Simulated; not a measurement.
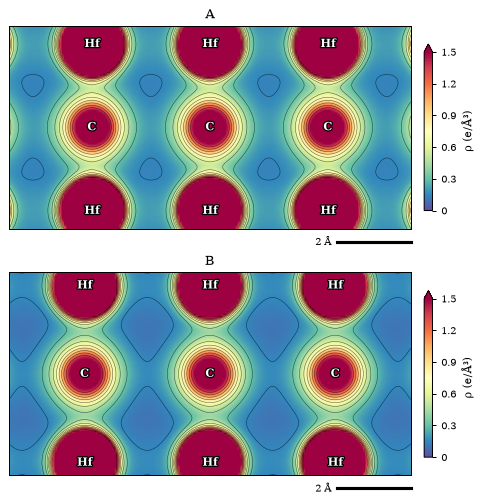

HfC. The valence electron density of two cells that differ in size, on the (011̄) plane of each (indices in the axes of the calculation cell), at one length scale and on one colour scale; one has 11.5 and the other 13.7 Å³ an atom.

Space group Fm-3m.

All numbers below come from an electronic-structure code, DFT PBEsol, scalar-relativistic, plane waves, PAW.

The density is the valence pseudo-density of a PAW calculation; it isn't the true density close to the nuclei.

The larger cell:

```yaml
crystal:
  lattice:
    - [0.00000, 2.39475, 2.39475]
    - [2.39475, 0.00000, 2.39475]
    - [2.39475, 2.39475, 0.00000]
  atoms:
    - { symbol: Hf, position: [0.50000, 0.50000, 0.50000] }
    - { symbol: C, position: [0.00000, 0.00000, 0.00000] }
```

The smaller cell: a = 3.189 Å, b = 3.189 Å, c = 3.189 Å, α = 60.00°, β = 60.00°, γ = 60.00°.

Which is the denser cell? Describe the effect of the change.

Panel A is the smaller cell, by 16 % in volume. From the larger cell to the smaller, the shortest Hf–C contact goes from 2.39 to 2.26 Å, and the density at its midpoint from 0.43 to 0.57 e/Å³; the pressure goes from −23 to 18 GPa.

Of two timed runs behind this (PBEsol single point; inputs of 2 atoms), the shorter needed 5.6 s of wall time and the longer 6.7 s, on one thread of Arm Neoverse V2. Launch command: `dft run input.yaml --threads 1 --pin off --max-ram 2560MiB --backend cpu --events-out ev --progress --plain --runs-dir out`. The hosts were shared, and the program was a development build.
